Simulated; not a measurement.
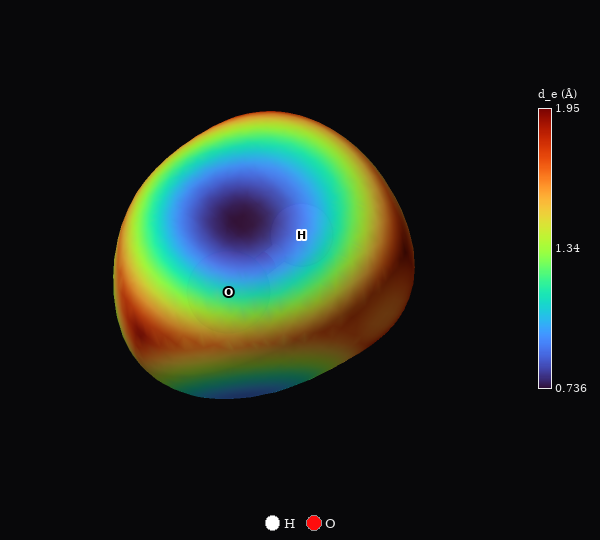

Hirshfeld surface computed for one HO unit (covalently bonded non-metal atoms) in AlHO2 in space group Cmc2_1, coloured by d_e.

The surface is where the fragment's share of the procrystal density (the sum of the densities of spherically averaged neutral Hartree-Fock atoms) equals one half. d_i and d_e are the distances from the surface to the nearest nucleus inside and outside. X–H bonds are as in the structure, not normalised.

The cell is taken from a calculation's input that goes back to an entry of the Crystallography Open Database (an earlier step may have relaxed or displaced it).

```
Al H O
1.0
     2.87600    0.00000    0.00000
     0.00000   12.24000    0.00000
     0.00000    0.00000    3.70900
Al H O
4 4 8
Cartesian
  1.4380 2.2448 2.7818
  0.0000 3.8752 0.9273
  0.0000 8.3648 2.7818
  1.4380 9.9952 0.9273
  0.0000 0.2472 3.2654
  1.4380 5.8728 1.4109
  1.4380 6.3672 3.2654
  0.0000 11.9928 1.4109
  0.0000 3.5508 2.7124
  1.4380 2.5692 0.8579
  0.0000 1.0012 2.7239
  1.4380 5.1188 0.8694
  1.4380 9.6708 2.7124
  0.0000 8.6892 0.8579
  1.4380 7.1212 2.7239
  0.0000 11.2388 0.8694
```

What is the shortest distance from the fragment to an atom outside it?

H–O, 1.81 Å.

How is the surface shared among contacts (nearest atom inside ··· nearest atom outside)?

O···Al 34 %, H···H 31 %, O···H 17 %, H···O 13 %, H···Al 3.1 %, O···O 1.9 %. The surface faces 7 neighbours with more than 2 % of its area each: 4 H + 2 Al + 1 O.

Give the size and shape of the surface.

It encloses about 9.7 Å³, has an area of about 23 Å² and a globularity of 0.97 (1 for a sphere).

Time and hardware: the PBEsol single point behind this (16 atoms in its input) took 0.72 s of wall time on 4 threads of Intel Xeon Platinum 8488C (Sapphire Rapids), with a peak memory of 0.4 GiB. Launch command: `dft run input.yaml --threads 4 --pin off --max-ram 5120MiB --backend cpu --events-out ev --progress --plain --runs-dir out`. The host was shared, and the program was a development build.
